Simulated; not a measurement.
A periodic structure is given below.

```cif
data_structure
_symmetry_space_group_name_H-M 'P 1'
_symmetry_Int_Tables_number 1
_cell_length_a 4.0113
_cell_length_b 4.0113
_cell_length_c 19.6376
_cell_angle_alpha 90.000
_cell_angle_beta 90.000
_cell_angle_gamma 120.000
_cell_volume 273.65
loop_
_atom_site_label
_atom_site_type_symbol
_atom_site_fract_x
_atom_site_fract_y
_atom_site_fract_z
_atom_site_occupancy
Al1 Al 0.00000 0.00000 0.00024 1
Ga1 Ga 0.33333 0.66667 0.16654 1
As1 As 0.66667 0.33333 0.20849 1
As2 As 0.33333 0.66667 0.04140 1
Al2 Al 0.66667 0.33333 0.33357 1
Ga2 Ga 0.00000 0.00000 0.49987 1
As3 As 0.33333 0.66667 0.54182 1
As4 As 0.00000 0.00000 0.37473 1
Al3 Al 0.33333 0.66667 0.66691 1
Ga3 Ga 0.66667 0.33333 0.83320 1
As5 As 0.00000 0.00000 0.87516 1
As6 As 0.66667 0.33333 0.70806 1
```

Before looking at a picture, describe the arrangement of atoms.

Answer. The formula is AlGaAs2. The structure has R3m (No. 160) symmetry and a rhombohedral (trigonal R) lattice. The cell holds 12 atoms (3 Al, 3 Ga, 6 As), Z = 3. Each Al has four As in a tetrahedral arrangement at 2.45 Å. Ga is coordinated by four As in a tetrahedral arrangement at 2.46 Å. As takes two kinds of site: 3a with three Ga and one Al in a tetrahedral arrangement (2.46 Å to Ga, 2.46 Å to Al); 3a with three Al and one Ga in a tetrahedral arrangement (2.45 Å to Al, 2.46 Å to Ga). The bonds build a three-dimensional framework.

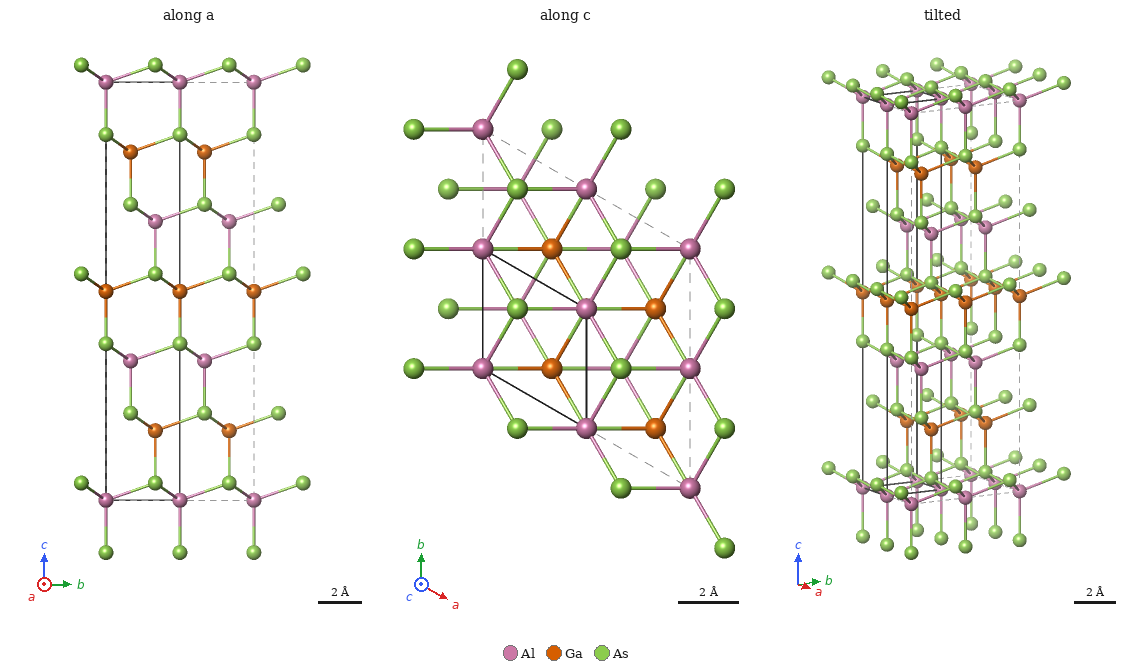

We look at a ball-and-stick model of the crystal along the a axis, along the c axis and slightly off an axis. The conventional unit cell (solid box) is repeated to 2×2×1 cells. Some neighbours outside the box are added.

The structure was taken from a structure listed in the Materials Project. Earlier steps of the study, as a rule a relaxation of our own, may have changed the cell and positions, so they can lie some per cent off the listed ones. It was the input of a calculation with the program.

Timing: a run of the r2SCAN single point behind this (12 atoms in its input) took 1.8 min (wall time) on 2 threads of Intel Xeon at 2.7 GHz, with a peak memory of 1.5 GiB. Launch command: `dft run input.yaml --threads 2 --pin off --max-ram 5120MiB --backend cpu --events-out ev --progress --plain --runs-dir out`. The host was shared with other jobs. The program was a development build.
